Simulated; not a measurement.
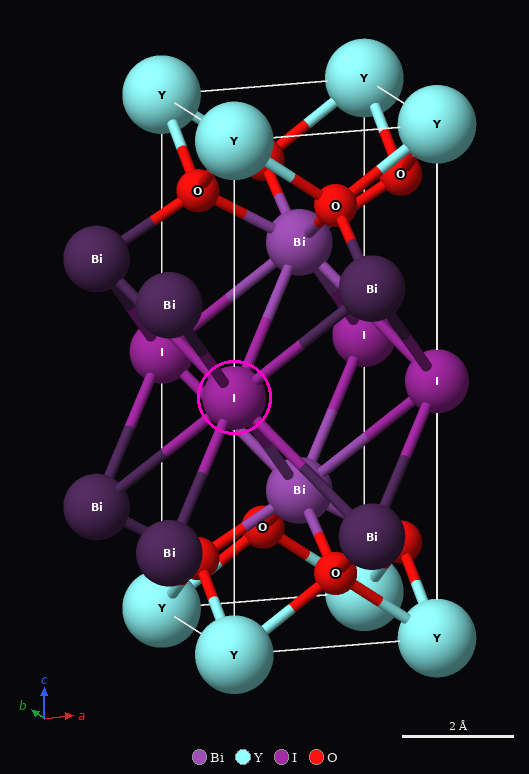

Shown here is a ball-and-stick view of the crystal, taken slightly off an axis. Atoms at the boundary of the conventional unit cell (the box) are drawn once for each face, edge or corner they touch. The neighbours of the ringed atom that lie outside the box are added in fainter colours.

Lattice parameters: a = 3.91 Å, b = 3.91 Å, c = 9.59 Å, α = 90.00°, β = 90.00°, γ = 90.00°.

Sticks mark Bi–I up to 3.73 Å, Bi–O up to 2.78 Å, O–Y up to 3.00 Å (cut-off distances).

Which compound is drawn?

Answer. YBi$_{2}$IO$_{4}$. The cell holds 1 Y, 2 Bi, 1 I, 4 O, counting shared atoms by their share.

Give the element and the coordination of the marked atom.

Answer. It is the only iodine atom in the cell, bonded to eight Bi in a distorted cubic arrangement at about 3.6 Å.

Which of the 230 space groups is it?

Answer. P4/mmm (No. 123), with Bi on 2h, Y on 1a, I on 1b and O on 4i.

To which atoms is each O bonded?

Answer. Two Bi and two Y in a distorted tetrahedral arrangement (about 2.3 Å to Bi, 2.4 Å to Y).

What extended units do the bonds make?

Answer. The bonds build a three-dimensional framework.

The geometry is that of a structure as deposited in the Crystallography Open Database, scaled to 101.1 % of the listed volume, without relaxation. It was run through an electronic-structure code as a DFT input.

The run behind this (8 atoms in its input) took 69 s on one thread (processor not recorded). The program was a development build.
